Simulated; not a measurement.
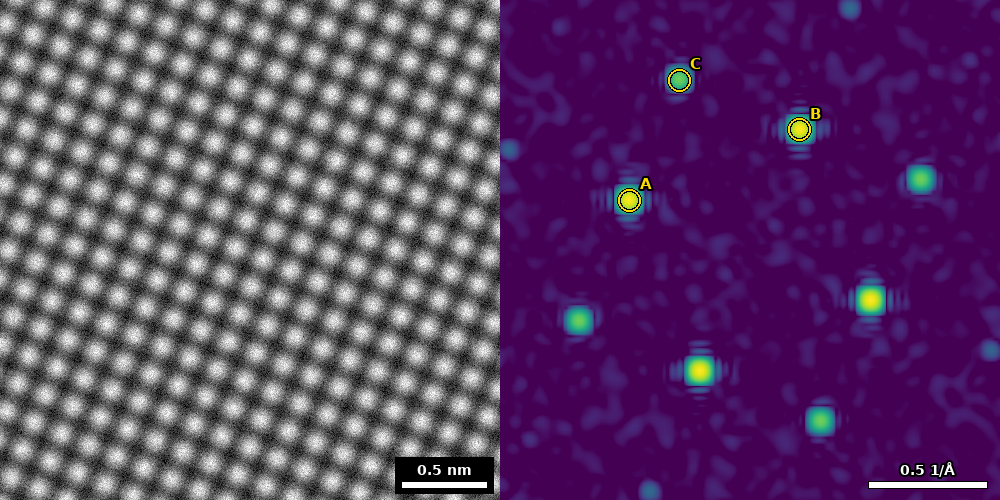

Z-contrast image of a crystal. Simulated incoherent Z contrast: every atom adds Z^1.7 spread by a probe of 1.03 Å full width; channelling and multiple scattering are left out. The probe carries 15 % of its weight in a tail 2.5 times as wide. The display is stretched by a gamma of 0.65; percentages refer to the linear signal. Shot noise was added.

The right panel is the modulus of the image's Fourier transform on a logarithmic scale.

**Which lattice spacings do the marked spots stand for, and what angle do A and B enclose?**

A: 1.8 Å, B: 1.8 Å, C: 1.3 Å; A and B enclose about 90°.

The crystal is Cu (Fm-3m, No. 225) along [001]; the spots are (-2 0 0), (020) and (-2 2 0). Atomic positions: coordinates from a relaxation with the program, DFT r2SCAN, scalar-relativistic, plane waves, PAW.

Timing: the r2SCAN cell relaxation behind this took 25 s of wall time on one thread (processor not recorded). The program was a development build.
